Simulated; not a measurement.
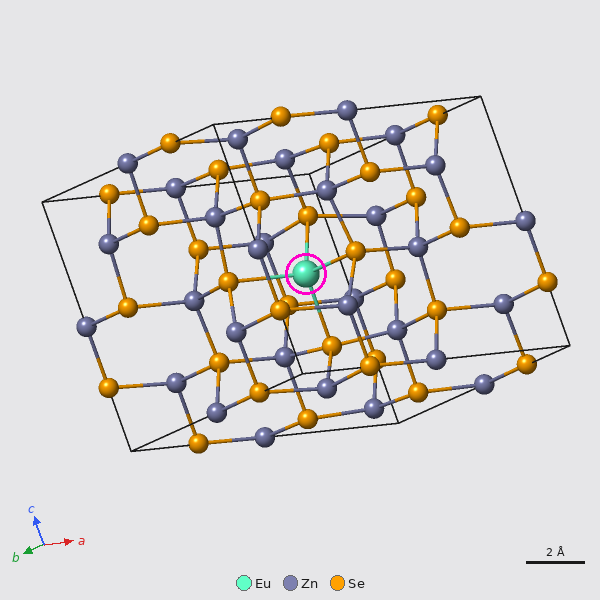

A ball-and-stick rendering, viewed from a general direction. The frame is the supercell; atoms at its boundary are shown with their periodic copies. The host is ZnSe, in a cell of 32 sites, and the cell carries a charge of +1. A ring marks the defect's site.

### How does this supercell depart from the perfect host?

Europium on a zinc site (a substitutional impurity). It is bonded to four Se in a tetrahedral arrangement at about 2.9 Å.

The atoms were relaxed in the host's cell with DFT PBE+U, scalar-relativistic, plane waves, PAW.

Timing: the PBE+U relaxation behind this (32 atoms in its input) needed 1.8 min of wall time on 8 threads of Arm Neoverse V1, with a peak memory of 4.2 GiB. The machine was shared with other jobs. The program was a development build.
